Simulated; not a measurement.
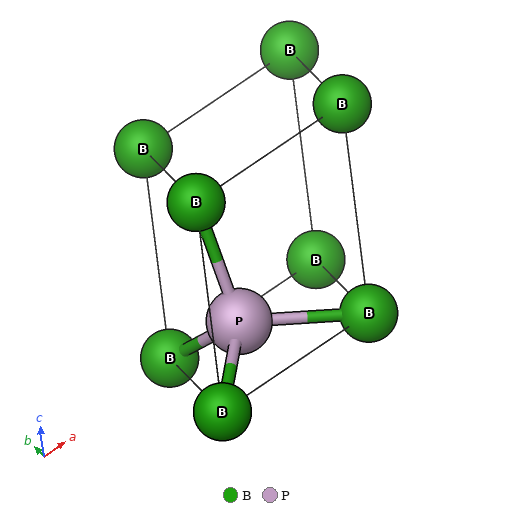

System: interstitial (added C) in BP. The picture shows the cell.

Structure:
```yaml
crystal:
  lattice:
    - [0.00000, 2.27410, 2.27410]
    - [2.27410, 0.00000, 2.27410]
    - [2.27410, 2.27410, 0.00000]
  atoms:
    - { symbol: B, position: [0.00000, 0.00000, 0.00000] }
    - { symbol: P, position: [0.25000, 0.25000, 0.25000] }
```

Computed with an electronic-structure code: charge states of a point defect in a periodic supercell, each relaxed, energies over the elements' standard states with the Fermi level at the host's valence band top, point-charge and potential alignment terms added, no band filling term, levels over that top; plane waves with PAW datasets; energies extrapolated to zero smearing. Level: PBE, allowed.

- host atoms in supercell: 32
- wave cutoff: 420 eV
- k mesh: 2×2×2
- occupations: Gaussian
- smearing width: 0.01 eV
- k shift: (0.5, 0.5, 0.5) (mesh steps)
- start displacement: 0.06 Å
- defect kind: interstitial
- removed element: none
- added element: C
- defect place: (0.75, 0.75, 0.75) (fraction of the host cell vector)
- host gap: 1.249 eV
- static dielectric xx yy zz: (9.26, 9.26, 9.26)

What does the calculation give for the formation energy of each charge state against the Fermi level?

The stable charge changes at 0.11 eV (+1/0) above the valence band top. Of the charges run, the lowest is +1 at the valence band top, 0 at mid-gap and 0 at the conduction band bottom, 1.25 eV higher. With the Fermi level at mid-gap the formation energy is 5.7 eV against the elements' standard states.

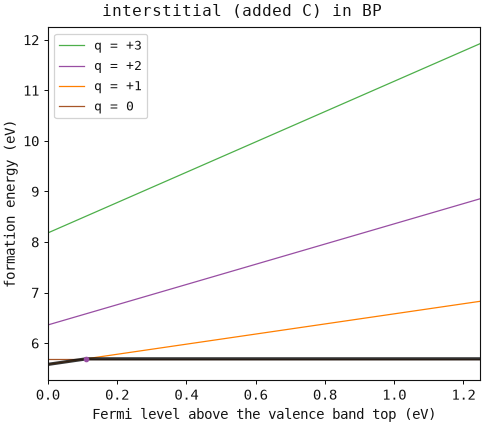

The thick line follows the lowest charge state; the axis spans the host's computed gap.

Keep in mind: a crossing between the sampled k points may be missed; bands overlap; charged cell in a neutralising background; coarse k mesh; narrow smearing for a metal; random start near the defect, other minima possible; small supercell; starting moments lost.

Wall-clock times: PBE single point (32 atoms), 1.7 s on 4 threads of Arm Neoverse V2; PBE relaxation (4 runs, 33 atoms), 26 to 89 s each on 4 threads of AMD EPYC 7B13 (Zen 3). Launch command of the longest: `dft run input.yaml --threads 4 --pin off --max-ram 10240MiB --backend cpu --events-out ev --progress --plain --runs-dir out`. Each time covers all that its run computed. The machines were shared with other jobs. The program was a development build.
